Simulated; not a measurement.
System: Pd₄S.

Space group P-42_1c. The cell comes from a database of computed structures, not from a measurement.

```xyz
10
Lattice="5.1546 0.0000 0.0000 0.0000 5.1546 0.0000 0.0000 0.0000 5.6281" Properties=species:S:1:pos:R:3 pbc="T T T"
Pd    3.9594    1.8163    4.7398
Pd    4.3936    1.3821    1.9258
Pd    0.7610    3.7725    1.9258
Pd    3.3384    3.9594    0.8883
Pd    1.3821    0.7610    3.7023
Pd    3.7725    4.3936    3.7023
Pd    1.1952    3.3384    4.7398
Pd    1.8163    1.1952    0.8883
S     2.5773    2.5773    2.8141
S     0.0000    0.0000    0.0000
```

Level of theory: DFT r2SCAN, scalar-relativistic, plane waves, PAW.

How does the converged density differ from a superposition of free atoms?

Answer. Pd–S (2.35 Å): Δρ is +0.07 e/Å³ at the midpoint, with a peak of 0.1 e/Å³ 1.0 Å from S: a build-up of bond charge. Pd–Pd (2.78 Å): Δρ is +0.04 e/Å³ at the midpoint. Over the whole cell, outside the masked cores, the largest gain, 0.1 e/Å³, lies 1.0 Å from a sulfur nucleus and 1.4 Å from a palladium one, and the largest loss lies at the edge of the masked core of Pd. In all about 0.28 e an atom is rearranged against the free atoms. Bader charges: Pd +0.09 and S −0.34 e.

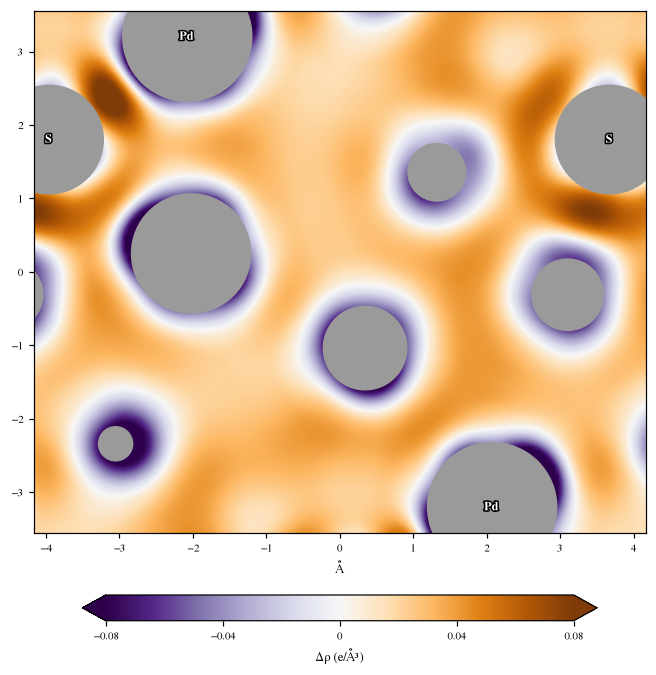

Computed deformation density: a map on the (111) plane of the conventional cell, with grey discs over the atomic cores.

Cores are masked to 0.9 Å (Pd) and 0.7 Å (S).

Core electrons are frozen (PAW), so the fields are smoothed inside the atomic spheres.

Run time: the run behind this (10 atoms in its input) took 1.9 min of wall time on 2 threads of Arm Neoverse V1. Launch command: `dft run input.yaml --threads 2 --pin off --max-ram 4096MiB --backend cpu --events-out ev --progress --plain --runs-dir out`. The host was shared with other jobs. The program was a development build.
